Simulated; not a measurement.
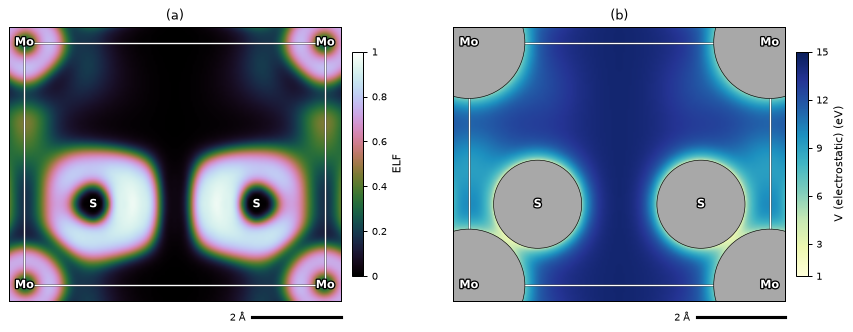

Figure 1: MoS2. (a) electron localisation function; (b) electrostatic potential (local pseudopotential plus Hartree) felt by an electron on the (110) plane of the conventional cell. Grey discs cover the atomic cores in the potential map.

Space group P-6m2; a cell that goes back to a database of computed crystals (as listed there, or changed since), not necessarily the ambient phase; started from the database structure prototype, which need not be the ambient phase; computed pressure about 2 GPa in this cell; computed without spin polarisation.

These are results of DFT, PBE, plane waves, PAW, not measurements.

In a PAW calculation such maps are meaningful between the atoms, not at the nuclei.

```yaml
crystal:
  lattice:
    - [3.17096, 0.00000, 0.00000]
    - [-1.58548, 2.74613, 0.00000]
    - [0.00000, 0.00000, 6.81001]
  atoms:
    - { symbol: Mo, position: [0.00000, 0.00000, 0.00000] }
    - { symbol: S, position: [0.33333, 0.66667, 0.22853] }
    - { symbol: S, position: [0.33333, 0.66667, 0.77147] }
```

> Read the bonding off the picture.

The section cuts through Mo and S sites.
Mo–S (2.40 Å): the ELF peaks at about 0.85 in the valence shell of S, 0.8 Å from its nucleus, and is about 0.45 at the midpoint.
The features right at Mo lie inside the PAW spheres, where the map follows smoothed inner orbitals and isn't to be read closely.
Outside the cores the potential energy rises away from the atoms and is highest about 2.6 Å from the nearest atoms; its zero is arbitrary.

> Metal or insulator at this level of theory?

It is gapped, with a Kohn–Sham gap of 1.3 eV on the k-point mesh, an upper bound to the gap of this method.

Run time: the PBE single point behind this (3 atoms in its input) needed 1.2 s of wall time on 4 threads of Intel Xeon 6975P-C (Granite Rapids), with a peak memory of 0.44 GiB. Launch command: `dft run input.yaml --threads 4 --pin off --max-ram 4608MiB --backend cpu --events-out ev --progress --plain --runs-dir out`. The host was shared with other jobs. The program was a development build.
